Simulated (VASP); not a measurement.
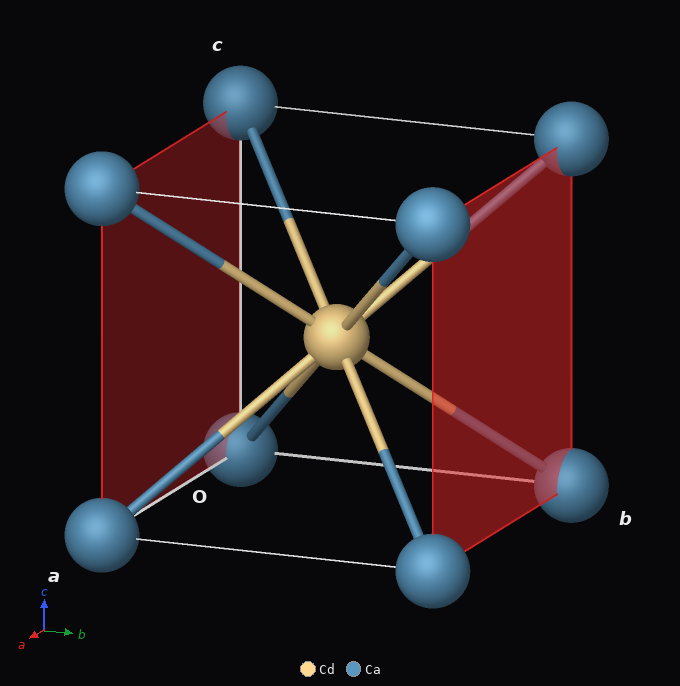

For CaCd, a cell listed in the Materials Project, as set up for an electronic-structure calculation: every member of one family of equally spaced planes, hx + ky + lz = a whole number, that cuts the unit cell is shaded (one member passes through the origin O). Geometry calculated from the standardised cell; symmetry tolerance 0.002 Å.

a = 3.809 Å, b = 3.809 Å, c = 3.809 Å, α = 90.00°, β = 90.00°, γ = 90.00°.

Index the planes.

(0 1 0); the opposite sign names the same planes. The member next to the origin meets the axes a never, b at 1, c never.

What is the spacing?

d = 3.809 Å.

Which atoms of the cell lie in these planes (within 0.03 Å)?

The Ca atom.

The space group is Pm-3m, No. 221. How many reflections hkl are equivalent to this one (itself included), and does it occur?

6 reflections are equivalent in the Laue class m-3m. The space group allows the reflection.

Time and hardware: the PBE single point behind this (2 atoms in its input) needed 16 s (wall time) on one MPI rank of Intel Xeon Platinum 8375C (Ice Lake). Command: `mpirun -np 1 vasp_std > vasp.out`. The host was shared with other jobs, which can slow a run.
